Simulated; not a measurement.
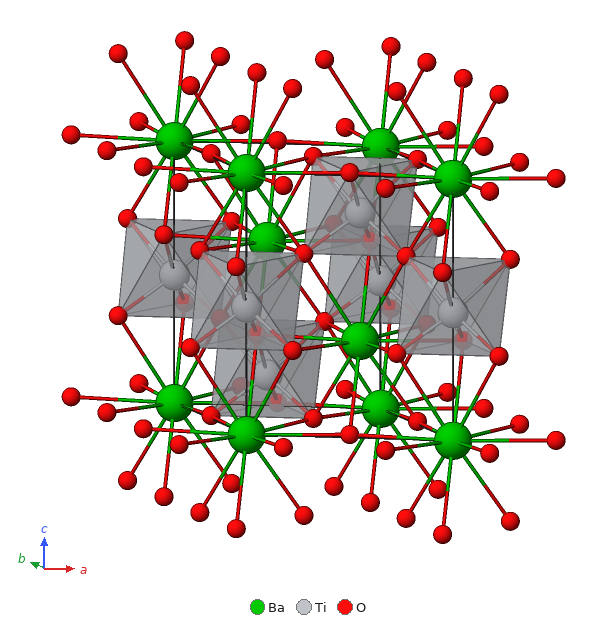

The image is a polyhedral drawing of a crystal, viewed slightly off an axis. The conventional unit cell is outlined; an atom on or near a face, edge or corner is repeated at each equivalent position. Some neighbours outside the box are added.

BaTiO$_{3}$, space group R3m (No. 160), a = 5.556 Å, b = 5.556 Å, c = 7.044 Å, α = 90.00°, β = 90.00°, γ = 120.00°. The model was built from a structure based on an entry of the Crystallography Open Database. The cell was then strained or its atoms displaced on purpose. It went into a calculation with the program.

This one geometry was computed with an electronic-structure code (DFT, plane waves, PAW) at three levels of theory: r2SCAN, PBE and HSE06. It was relaxed with r2SCAN and then strained.

Question: Which level gives the highest pressure at this volume, and what does that say about its equilibrium volume?

Answer: Highest: PBE (8.4 GPa), which points to the largest equilibrium volume. Lowest, with the smallest volume: HSE06 (3.0 GPa). Levels within 0.5 GPa of each other can't be told apart.

Question: How does the band gap change with the level of theory?

Answer: PBE: a gap of 2.31 eV, indirect; r2SCAN: a gap of 2.68 eV, indirect; HSE06: a gap of 3.75 eV, indirect.

Question: Collect the results in a table.

Answer:
| level | cutoff (eV) | k-mesh of the run's cell | gap (eV) | pressure (GPa) |
| --- | --- | --- | --- | --- |
| r2SCAN | 500 | 6×6×6 | 2.68 | 5.3 |
| PBE | 420 | 6×6×6 | 2.31 | 8.4 |
| HSE06 | 420 | 4×4×4 | 3.75 | 3.0 |

Gaps are taken on the k-mesh, the band path or extra points of each run.

Wall times with 5 atoms in the input: PBE single point, 2.1 s; r2SCAN single point, 4.4 s; HSE06 single point, 45 s. They ran on 4 threads of Arm Neoverse V1. Launch command: `dft run input.yaml --threads 4 --pin off --max-ram 5529MiB --backend cpu --events-out ev --progress --plain --runs-dir out`. Each time covers all that its run computed. The hosts were shared with other jobs. The program was a development build.
